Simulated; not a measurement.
## NbPd2: 6 runs along one coordinate

System: NbPd2 (Immm, 3 atoms in the cell).
Method: Kohn-Sham DFT of a periodic cell, LDA, built-in PAW, no spin polarisation.

The 6 runs differ only in the geometry, by an even scaling of the cell at fixed fractional positions. The structure derives from a Materials Project entry.

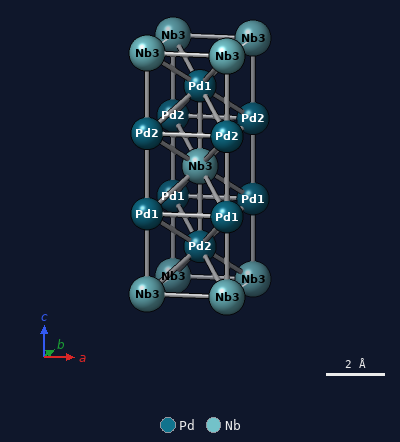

Figure 1. The structure of run 4 (ball-and-stick view of the cell 2 times as large as that of the calculation, set on its symmetry axes, seen slightly off an axis; atoms are numbered from 1 in the order of the input). An atom can appear more than once, as a periodic image.

**Input of run 4**
```yaml
crystal:
  lattice:
    - [-1.4270026421, 1.9853520599, 4.2484166689]
    - [1.4270026421, -1.9853520599, 4.2484166689]
    - [1.4270026421, 1.9853520599, -4.2484166689]
  atoms:
    - { symbol: Pd, position: [0.33342373, 0.33342373, 0.0] }
    - { symbol: Pd, position: [0.66657627, 0.66657627, 0.0] }
    - { symbol: Nb, position: [0.0, 0.0, 0.0] }
hamiltonian:
  xc: lda
  pseudopotentials: { kind: paw }
kpoints:
  mp_grid: { grid: [11, 11, 11] }
scf:
  occupations: { method: fermi_dirac, width: 0.05 }
output:
  forces: true
  stress: true
  eigenvalues: true
```

Command:
```bash
dft run input.yaml --threads 2 --pin off --max-ram 5632MiB --backend cpu --events-out ev --progress --plain --runs-dir out
```

Run 2 differs from it as follows:
```diff
-    - [-1.4270026421, 1.9853520599, 4.2484166689]
-    - [1.4270026421, -1.9853520599, 4.2484166689]
-    - [1.4270026421, 1.9853520599, -4.2484166689]
+    - [-1.4080997191, 1.9590529095, 4.192139623]
+    - [1.4080997191, -1.9590529095, 4.192139623]
+    - [1.4080997191, 1.9590529095, -4.192139623]
```

**Results, with one run withheld**

| run | volume per atom (Å³) | free energy per atom, from the lowest run given (meV) | pressure (GPa) |
| --- | --- | --- | --- |
| 1 | 15.104 | 0.00 | −2.96 |
| 2 | 15.419 | ? | ? |
| 3 | 15.734 | 28.60 | −11.25 |
| 4 | 16.048 | 54.14 | −14.68 |
| 5 | 16.363 | 86.01 | −17.71 |
| 6 | 16.678 | 123.46 | −20.37 |

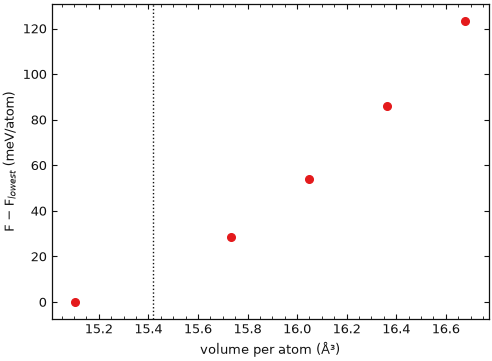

Figure 2. Free energy per atom of the runs given; the dotted line marks run 2.

Fit the runs given and predict run 2.

A cubic polynomial in V^(−2/3) (the Birch–Murnaghan form), fitted to the 5 runs given, misses them by at most 0.02 meV per atom. With x = V^(−2/3) − 0.15769 Å⁻², it reads F = 47.131 − 13158 x + 8.6218e+05 x² + 3.2492e+06 x³ (meV per atom). At run 2 it gives 10.20 meV per atom, and the run itself gives 10.24. The slope of the fit gives a pressure −dF/dV of −7.37 GPa there, and the run prints −7.36 GPa. The fit has no minimum inside this range.

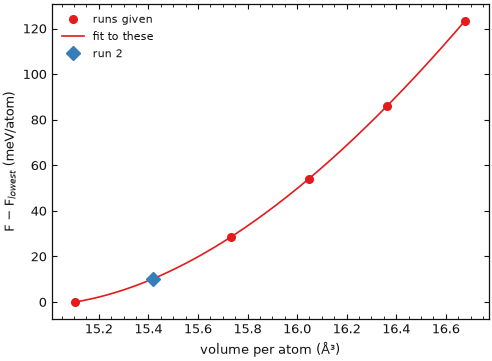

Figure 3. The fit and the withheld run.

**Output, shortened to warnings, some set-up lines, iterations and results (run 2)**
```
Basis set: ecut = 420 eV, 901 PW (Γ), FFT grids on a1+a3, a2+a3, a3
Symmetry: 8 space group operations
k-points: 216 of 1331
Initial density: superposition of atomic densities (neutral atoms: chi_scale 0, normalization atom), corrected by the library's trained network
[...]
SCF iter   1: F=—  HF=-18133.191425 eV  |F-HF|=—  |Δ(HF+E_count)|=         —  Δρ=1.39e-2  dr2=1.09e-1  ethr=1.77e-3  ⟨swp⟩=5.8  Hψ=25869  notcnv=0
SCF iter   2: F=—  HF=-18133.178906 eV  |F-HF|=—  |Δ(HF+E_count)|=   1.25e-2  Δρ=5.62e-3  dr2=1.81e-2  ethr=2.22e-4  ⟨swp⟩=2.0  Hψ=8997  notcnv=0  defer=37
SCF iter   3: F=—  HF=-18133.176361 eV  |F-HF|=—  |Δ(HF+E_count)|=   2.55e-3  Δρ=1.14e-3  dr2=8.13e-4  ethr=3.70e-5  ⟨swp⟩=1.0  Hψ=6416  notcnv=0  defer=37
SCF iter   4: F=—  HF=-18133.176242 eV  |F-HF|=—  |Δ(HF+E_count)|=   1.19e-4  Δρ=2.19e-4  dr2=2.50e-5  ethr=1.66e-6  ⟨swp⟩=1.6  Hψ=6834  notcnv=0  defer=37
SCF iter   5: F=—  HF=-18133.176233 eV  |F-HF|=—  |Δ(HF+E_count)|=   8.46e-6  Δρ=4.31e-5  dr2=1.15e-6  ethr=5.11e-8  ⟨swp⟩=2.0  Hψ=8868  notcnv=0  defer=37
SCF iter   6: F=-18133.176233 eV  HF=-18133.176233 eV  |F-HF|=2.34e-8  |Δ(HF+E_count)|=   2.72e-7  Δρ=7.22e-6  dr2=3.71e-8  ethr=2.04e-10  ⟨swp⟩=5.8  Hψ=24676  notcnv=0
SCF 1 converged in 6 iterations: F = -18133.176233 eV  dr2 = 3.71e-8
SCF converged after 6 iterations
Free energy (F): -18133.176233 eV
Harris-Foulkes:  -18133.176233 eV  (|F-HF|=2.34e-8)
Internal energy: -18133.159609 eV  (E = F + TS)
E sigma→0 (E₀):  -18133.167921 eV
Entropy (-TS):   -0.016624 eV (-5.541 meV/atom)
Fermi energy:    19.909888 eV
--- Per-component energies (eV) ---
  E_band       = -343.225972
  E_kinetic    = 1423.019646
  E_local      = -4378.166323  (includes V_loc(G=0)·N_el)
  E_nonlocal   = 566.176413
  E_hartree    = 1728.401689
  E_xc         = -511.628590
  E_vxc        = -637.672738  (∫ρ·V_xc dr)
  E_paw        = -10209.369322  (= ΣΔE_a)
  E_vpaw       = -773.382592  (= ΣTr[D̂ρ^β])
  E_aug_tail   = 0.000405  (compensation charges beyond the density's cutoff)
  E_ewald      = -6753.380688
  E_core_change = 1.787162  (= ΣΔE_core)
  E_smearing   = -0.016624  (= −TS)
  E_closure    = 0.000000  (closes the sum)
  Σ components = -18133.176233   (vs F -18133.176233, Δ=0.00e0)
--- Forces (eV/Å), atoms counted from 1 ---
  atom   1  Pd     0.00000000     0.00000000     0.05639999
  atom   2  Pd     0.00000000     0.00000000    -0.05639999
  atom   3  Nb     0.00000000     0.00000000     0.00000000
  max |Σ_I F_I| component: 1.39e-17 eV/Å
--- Stress (GPa, compression-positive) ---
       -7.127501       0.000000       0.000000
        0.000000      -7.182120       0.000000
        0.000000       0.000000      -7.782303
  P = ⅓ Tr σ = -7.3640 GPa (-73.640 kbar)
```

Run times: 6 timed runs behind this (LDA single point; inputs of 3 atoms) needed 5.9 to 6.7 s of wall time each (median 6.3 s), on 2 threads of Intel Xeon Platinum 8375C (Ice Lake). The hosts were shared, and the program was a development build.
